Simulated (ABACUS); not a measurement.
**Electronic-structure run of Mg$_{3}$Sb$_{2}$ (part 2 of 2)**

Continued. System: Mg$_{3}$Sb$_{2}$ (P-3m1, 5 atoms in the cell). Method: Kohn-Sham DFT of a periodic cell, PBEsol, PseudoDojo NC SR 0.4 PBEsol stringent, no spin polarisation (ABACUS 3.10.1); cutoff 1360.57 eV, fermi-dirac of 0.05 eV. The structure derives from an entry of the Crystallography Open Database. It belongs to a series of runs on one base structure; here: bands on the converged density.

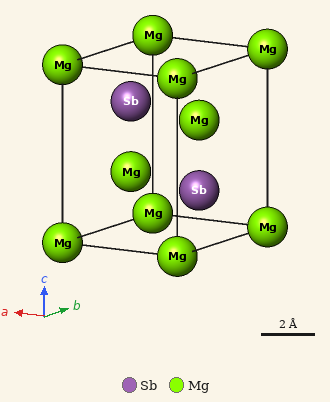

*The structure as given in the input (spheres-only view of the cell of the calculation, seen at an oblique angle). An atom can appear more than once, as a periodic image.*

Log, continued:
```
 2/15 kpoint (Cartesian) = 0.018187 0.010500 0.0000 (15030 pws)
       1       -135.190      0.0350877
       2       -135.190      0.0350877
       3       -88.2109      0.0350877
       4       -88.2109      0.0350877
       5       -88.2044      0.0350877
       6       -88.2044      0.0350877
       7       -88.2044      0.0350877
       8       -88.2044      0.0350877
       9       -68.6701      0.0350877
      10       -67.8622      0.0350877
      11       -67.8611      0.0350877
      12       -35.6029      0.0350877
      13       -35.5972      0.0350877
      14       -35.5972      0.0350877
      15       -34.8263      0.0350877
      16       -34.8263      0.0350877
      17       -34.8229      0.0350877
      18       -34.8204      0.0350877
      19       -34.8202      0.0350877
      20       -34.8169      0.0350877
      21       -20.0856      0.0350877
      22       -20.0855      0.0350877
      23       -20.0851      0.0350877
      24       -20.0850      0.0350877
      25       -20.0811      0.0350877
      26       -20.0811      0.0350877
      27       -20.0660      0.0350877
      28       -20.0660      0.0350877
      29       -20.0639      0.0350877
      30       -20.0638      0.0350877
      31       -2.17668      0.0350877
      32      -0.987363      0.0350877
      33        3.23509      0.0350877
      34        6.49561      0.0350877
      35        6.84035      0.0350877
      36        7.19435      0.0350877
      37        7.70033      0.0350823
      38        7.96274      0.0340883
      39        9.61765    5.05411e-15
      40        9.70984    7.99691e-16
      41        10.8349    1.35156e-25
      42        11.2604    2.72351e-29
      43        11.8753    1.24117e-34
      44        12.2105    1.52283e-37
      45        12.2277    1.07845e-37
      46        12.5723    1.09584e-40
      47        13.0199    1.41975e-44
      48        13.3296    2.89635e-47
      49        13.7728    4.09382e-51
      50        14.0770    9.33607e-54
      51        14.3627    3.07851e-56
      52        15.1289    6.81525e-63

 3/15 kpoint (Cartesian) = 0.036374 0.021001 0.0000 (15002 pws)
       1       -135.190      0.0350877
       2       -135.190      0.0350877
       3       -88.2109      0.0350877
       4       -88.2109      0.0350877
       5       -88.2044      0.0350877
       6       -88.2044      0.0350877
       7       -88.2044      0.0350877
       8       -88.2044      0.0350877
       9       -68.6701      0.0350877
      10       -67.8621      0.0350877
      11       -67.8611      0.0350877
      12       -35.6029      0.0350877
      13       -35.5972      0.0350877
      14       -35.5972      0.0350877
      15       -34.8264      0.0350877
      16       -34.8264      0.0350877
      17       -34.8235      0.0350877
      18       -34.8203      0.0350877
      19       -34.8196      0.0350877
      20       -34.8169      0.0350877
      21       -20.0858      0.0350877
      22       -20.0854      0.0350877
      23       -20.0852      0.0350877
      24       -20.0847      0.0350877
      25       -20.0809      0.0350877
      26       -20.0809      0.0350877
      27       -20.0660      0.0350877
      28       -20.0658      0.0350877
      29       -20.0641      0.0350877
      30       -20.0636      0.0350877
      31       -2.03865      0.0350877
      32      -0.911233      0.0350877
      33        3.41287      0.0350877
      34        5.60860      0.0350877
      35        6.38440      0.0350877
      36        6.54775      0.0350877
      37        7.63704      0.0350862
      38        7.76211      0.0350691
      39        9.76101    2.87363e-16
      40        10.2369    2.11367e-20
      41        10.9737    8.41670e-27
      42        11.4589    5.13834e-31
      43        11.5352    1.11597e-31
      44        11.8915    8.98019e-35
      45        12.1941    2.11128e-37
      46        12.7325    4.44705e-42
      47        13.1709    6.92713e-46
      48        13.4295    3.92698e-48
      49        14.7047    3.29699e-59
      50        14.9066    5.81822e-61
      51        15.2936    2.52776e-64
      52        15.9358    6.68779e-70

 4/15 kpoint (Cartesian) = 0.054561 0.031501 0.0000 (14996 pws)
       1       -135.190      0.0350877
       2       -135.190      0.0350877
       3       -88.2109      0.0350877
       4       -88.2109      0.0350877
       5       -88.2044      0.0350877
       6       -88.2044      0.0350877
       7       -88.2044      0.0350877
       8       -88.2044      0.0350877
       9       -68.6701      0.0350877
      10       -67.8620      0.0350877
      11       -67.8612      0.0350877
      12       -35.6029      0.0350877
      13       -35.5973      0.0350877
      14       -35.5972      0.0350877
      15       -34.8266      0.0350877
      16       -34.8265      0.0350877
      17       -34.8241      0.0350877
      18       -34.8202      0.0350877
      19       -34.8189      0.0350877
      20       -34.8169      0.0350877
      21       -20.0862      0.0350877
      22       -20.0853      0.0350877
      23       -20.0852      0.0350877
      24       -20.0843      0.0350877
      25       -20.0806      0.0350877
      26       -20.0806      0.0350877
      27       -20.0659      0.0350877
      28       -20.0655      0.0350877
      29       -20.0643      0.0350877
      30       -20.0633      0.0350877
      31       -1.82238      0.0350877
      32      -0.811186      0.0350877
      33        3.69899      0.0350877
      34        4.75568      0.0350877
      35        5.60618      0.0350877
      36        6.24898      0.0350877
      37        7.36305      0.0350877
      38        7.49441      0.0350876
      39        9.25654    6.92129e-12
      40        10.3341    3.02633e-21
      41        10.8086    2.28615e-25
      42        11.3284    6.99176e-30
      43        11.8812    1.10276e-34
      44        12.3385    1.17645e-38
      45        12.7363    4.12508e-42
      46        12.9607    4.64085e-44
      47        13.7223    1.12449e-50
      48        14.2500    2.93177e-55
      49        15.6701    1.35700e-67
      50        15.8604    3.02033e-69
      51        15.9049    1.23878e-69
      52        16.2378    1.59065e-72

 5/15 kpoint (Cartesian) = 0.072748 0.042001 0.0000 (15028 pws)
       1       -135.190      0.0350877
       2       -135.190      0.0350877
       3       -88.2109      0.0350877
       4       -88.2109      0.0350877
       5       -88.2044      0.0350877
       6       -88.2044      0.0350877
       7       -88.2044      0.0350877
       8       -88.2044      0.0350877
       9       -68.6701      0.0350877
      10       -67.8619      0.0350877
      11       -67.8613      0.0350877
      12       -35.6029      0.0350877
      13       -35.5973      0.0350877
      14       -35.5972      0.0350877
      15       -34.8267      0.0350877
      16       -34.8267      0.0350877
      17       -34.8246      0.0350877
      18       -34.8200      0.0350877
      19       -34.8183      0.0350877
      20       -34.8169      0.0350877
      21       -20.0866      0.0350877
      22       -20.0853      0.0350877
      23       -20.0852      0.0350877
      24       -20.0839      0.0350877
      25       -20.0803      0.0350877
      26       -20.0803      0.0350877
      27       -20.0658      0.0350877
      28       -20.0652      0.0350877
      29       -20.0645      0.0350877
      30       -20.0630      0.0350877
      31       -1.55449      0.0350877
      32      -0.730395      0.0350877
      33        3.95435      0.0350877
      34        4.20363      0.0350877
      35        4.95020      0.0350877
      36        6.00917      0.0350877
      37        6.79571      0.0350877
      38        7.34009      0.0350877
      39        8.85895    1.96619e-08
      40        10.1662    8.69690e-20
      41        10.4577    2.55508e-22
      42        11.1054    6.04411e-28
      43        12.3188    1.74560e-38
      44        13.0369    1.00970e-44
      45        13.4674    1.84139e-48
      46        13.6728    3.02737e-50
      47        14.7610    1.06880e-59
      48        15.2449    6.70308e-64
      49        15.3390    1.02021e-64
      50        15.6729    1.28458e-67
      51        16.8281    1.18612e-77
      52        16.8690    5.23799e-78

 6/15 kpoint (Cartesian) = 0.090936 0.052502 0.0000 (14998 pws)
       1       -135.190      0.0350877
       2       -135.190      0.0350877
       3       -88.2109      0.0350877
       4       -88.2109      0.0350877
       5       -88.2044      0.0350877
       6       -88.2044      0.0350877
       7       -88.2044      0.0350877
       8       -88.2044      0.0350877
       9       -68.6701      0.0350877
      10       -67.8618      0.0350877
      11       -67.8614      0.0350877
      12       -35.6029      0.0350877
      13       -35.5974      0.0350877
      14       -35.5972      0.0350877
      15       -34.8268      0.0350877
      16       -34.8267      0.0350877
      17       -34.8249      0.0350877
      18       -34.8199      0.0350877
      19       -34.8179      0.0350877
      20       -34.8170      0.0350877
      21       -20.0868      0.0350877
      22       -20.0853      0.0350877
      23       -20.0851      0.0350877
      24       -20.0836      0.0350877
      25       -20.0801      0.0350877
      26       -20.0800      0.0350877
      27       -20.0657      0.0350877
      28       -20.0650      0.0350877
      29       -20.0647      0.0350877
      30       -20.0628      0.0350877
      31       -1.28964      0.0350877
      32      -0.716347      0.0350877
      33        3.59748      0.0350877
      34        4.47214      0.0350877
      35        4.59623      0.0350877
      36        5.85701      0.0350877
      37        6.18951      0.0350877
      38        7.22893      0.0350877
      39        8.62243    2.22821e-06
      40        10.0600    7.27235e-19
      41        10.2144    3.31309e-20
      42        10.9537    1.25570e-26
      43        12.8541    3.90671e-43
      44        13.2529    1.34351e-46
      45        14.1392    2.69165e-54
      46        14.5362    9.58632e-58
      47        14.7847    6.65579e-60
      48        15.4372    1.42970e-65
      49        16.1678    6.45362e-72
      50        16.2581    1.05967e-72
      51        17.3611    2.78261e-82
      52        17.3943    1.43280e-82

[... levels at 9 further k points ...]

 --------------------------------------------
 !FINAL_ETOT_IS -18597.87635968546 eV
 --------------------------------------------

 Output bands in file: OUT.Mg3Sb2/BANDS_1.dat
```

Standard output:
```
ABACUS v3.10.1

               Atomic-orbital Based Ab-initio Computation at UStc

%%%%%%%%%%%%%%%%%%%%%%%%%%%%%%%%%%%%%%%%%%%%%%%%%%%%%%%%%%%%%%%%%%%%%%%%%%%%%%%%%%%%%%%%%%%%%%%%%%%%%%%%%
 Warning: the number of valence electrons in pseudopotential > 5 for Sb: [Kr] 4d10 5s2 5p3
 Warning: the number of valence electrons in pseudopotential > 2 for Mg: [Ne] 3s2
 Pseudopotentials with additional electrons can yield (more) accurate outcomes, but may be less efficient.
 If you're confident that your chosen pseudopotential is appropriate, you can safely ignore this warning.
%%%%%%%%%%%%%%%%%%%%%%%%%%%%%%%%%%%%%%%%%%%%%%%%%%%%%%%%%%%%%%%%%%%%%%%%%%%%%%%%%%%%%%%%%%%%%%%%%%%%%%%%%

 UNIFORM GRID DIM        : 60 * 60 * 90
 UNIFORM GRID DIM(BIG)   : 60 * 60 * 90
 ---------------------------------------------------------
 ---------------------------------------------------------
 SPIN    KPOINTS         PROCESSORS  THREADS
 1       57              4           4
 ---------------------------------------------------------
 Use plane wave basis
 ---------------------------------------------------------
 ELEMENT NATOM       XC
 Sb      2
 Mg      3
 ---------------------------------------------------------
 Initial plane wave basis and FFT box
 ---------------------------------------------------------
 -------------------------------------------
 NONSELF-CONSISTENT :
 -------------------------------------------
 START CHARGE      : file
 ITER       ETOT/eV          EDIFF/eV         DRHO     TIME/s
 DA1     -1.85978764e+04   0.00000000e+00   0.0000e+00  54.53
```

This output came from the following input.

Input file:
```
INPUT_PARAMETERS
suffix              Mg3Sb2
calculation         nscf
basis_type          pw
pseudo_dir          ./
symmetry            -1
dft_functional      pbesol
ecutwfc             100.0
pseudo_rcut         7
nspin               1
nbands              52
ks_solver           dav
smearing_method     fd
smearing_sigma      0.00367493
scf_thr             1e-08
scf_nmax            100
mixing_type         broyden
mixing_beta         0.7
init_chg            file
pw_diag_thr         1e-07
out_band            1
kpar                4
```

File STRU:
```
ATOMIC_SPECIES
Sb 121.7600 Sb.upf
Mg 24.3050 Mg.upf

LATTICE_CONSTANT
1.8897261246

LATTICE_VECTORS
4.5820000000 0.0000000000 0.0000000000
-2.2910000000 3.9681284001 0.0000000000
0.0000000000 0.0000000000 7.2440000000

ATOMIC_POSITIONS
Direct

Sb
0.0
2
0.6666666667 0.3333333333 0.7650000000 1 1 1
0.3333333333 0.6666666667 0.2350000000 1 1 1

Mg
0.0
3
0.0000000000 0.0000000000 0.0000000000 1 1 1
0.6666666667 0.3333333333 0.3700000000 1 1 1
0.3333333333 0.6666666667 0.6300000000 1 1 1
```

File KPT:
```
K_POINTS
12
Line
0.00000000 0.00000000 0.00000000 6 // G
0.50000000 0.00000000 0.00000000 6 // M
0.33333333 0.33333333 0.00000000 6 // K
0.00000000 0.00000000 0.00000000 6 // G
0.00000000 0.00000000 0.50000000 6 // A
0.50000000 0.00000000 0.50000000 6 // L
0.33333333 0.33333333 0.50000000 6 // H
0.00000000 0.00000000 0.50000000 1 // A
0.50000000 0.00000000 0.50000000 6 // L
0.50000000 0.00000000 0.00000000 1 // M
0.33333333 0.33333333 0.00000000 6 // K
0.33333333 0.33333333 0.50000000 1 // H
```

Launched with:
```bash
OMP_NUM_THREADS=1 mpirun -np 4 abacus > log
```

Summary:

| quantity | value |
| --- | --- |
| outcome | converged |
| space group (tolerance 0.01 Å) | P-3m1 (164) |
| electrons treated | 76 |
| gap on the band path | 0.26 eV |
| hardware | 4 threads of Intel Xeon (Sapphire Rapids), 32 GiB of memory available, shared host |
| wall time | 56 s (CPU time 3.7 min) |
| peak memory | 1.8 GiB |
